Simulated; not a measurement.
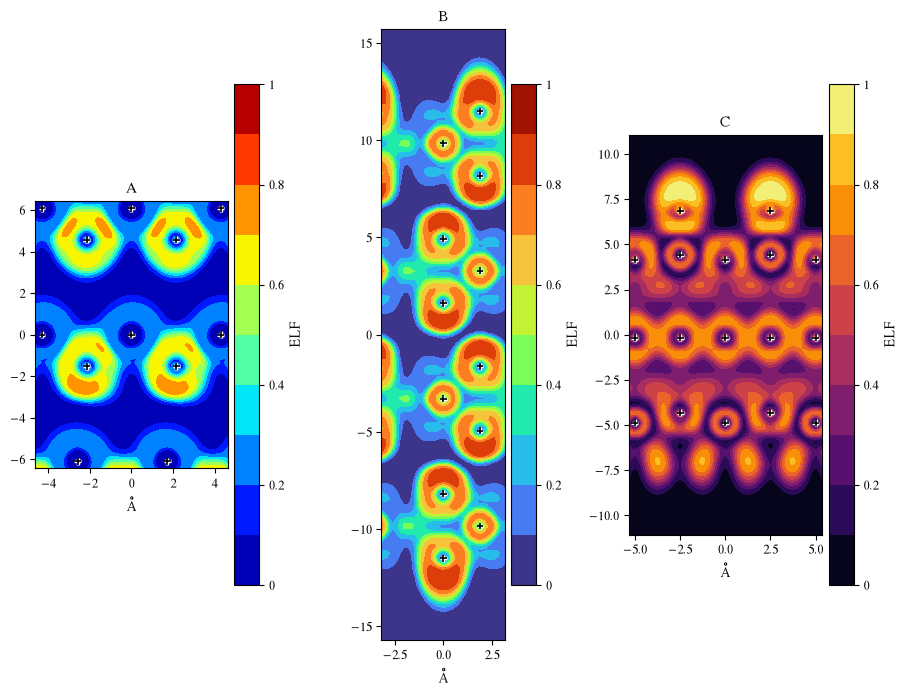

The ELF of 3 systems, each on a plane through atoms (crosses mark nuclei in the plane).

Level of theory: DFT PBEsol, scalar-relativistic, plane waves, PAW.

System 1: InAs, the (010) plane of the conventional cell. Space group Pm; not relaxed (largest force 1.5 eV/Å).

```
CELL_PARAMETERS angstrom
3.04373 3.04373 0.00000
-3.04373 3.04373 0.00000
-1.21749 -1.21749 12.17493
ATOMIC_POSITIONS crystal
In 0.57500 0.50000 0.18750
In 0.17500 0.00000 0.43750
In 0.77500 0.50000 0.68750
In 0.37500 0.00000 0.93750
As 0.62500 0.00000 0.31250
As 0.22500 0.50000 0.56250
As 0.82500 0.00000 0.81250
As 0.02500 0.50000 0.06250
```

System 2: Ti4Si9 (slab), the (11̄0) plane of the calculation cell, a cut from vacuum to vacuum. Relaxed with some atoms or directions held in place (force components of up to 0.9 eV/Å remain); computed without spin polarisation.

```xyz
13
Lattice="3.5170 0.0000 0.0000 0.0000 3.5556 0.0000 0.0000 0.0000 30.3829" Properties=species:S:1:pos:R:3 pbc="T T T"
Si    0.0000    0.8889    8.4999
Si    1.7585    2.6667    8.5075
Ti    1.7585    0.8889   10.4730
Si    0.0000    2.6667   11.0402
Si    0.0000    0.8889   12.6414
Ti    1.7585    2.6667   13.2087
Si    1.7585    0.8889   15.1832
Si    0.0000    2.6667   15.1978
Ti    0.0000    0.8889   17.1448
Si    1.7585    2.6667   17.7895
Si    1.7585    0.8889   19.5079
Ti    0.0000    2.6667   19.7717
Si    0.0000    2.6667   22.2135
```

System 3: MoSe2 (slab), the (110) plane of the calculation cell, a cut from vacuum to vacuum. Computed without spin polarisation.

```xyz
12
Lattice="3.2693 0.0000 0.0000 -1.6347 2.8313 0.0000 0.0000 0.0000 37.9924" Properties=species:S:1:pos:R:3 pbc="T T T"
Se    0.0000    1.8876    7.4970
Mo    1.6347    0.9438    9.1592
Se    0.0000    1.8876   10.8240
Se    1.6347    0.9438   14.0519
Mo    0.0000    1.8876   15.7159
Se    1.6347    0.9438   17.3804
Se    0.0000    1.8876   20.6120
Mo    1.6347    0.9438   22.2765
Se    0.0000    1.8876   23.9405
Se    1.6347    0.9438   27.1684
Mo    0.0000    1.8876   28.8332
Se    1.6347    0.9438   30.4954
```

> Match each panel to its system.

Panel A is system 1, InAs: the plane holds In and As. In–As (2.64 Å): the ELF is about 0.50 at the midpoint. Panel B is system 3, MoSe2: the plane holds Se and Mo. Mo–Se (2.52 Å): the ELF is about 0.50 at the midpoint. Panel C is system 2, Ti4Si9: the plane holds Ti and Si. Ti–Si (2.44 Å): the ELF peaks at about 0.90 in the valence shell of Si, 0.9 Å from its nucleus, and is about 0.60 at the midpoint.

Wall-clock times: PBEsol relaxation (2 runs, 12 to 13 atoms), 88 s to 5.5 min each on 1 to 2 threads; PBEsol single point (8 atoms), 4.2 min on 2 threads. They ran on Intel Xeon Platinum 8375C (Ice Lake). Launch command of the longest: `dft run input.yaml --threads 1 --pin off --max-ram 2560MiB --backend cpu --events-out ev --progress --plain --runs-dir out`. Each time covers all that its run computed. The hosts were shared, and the program was a development build.
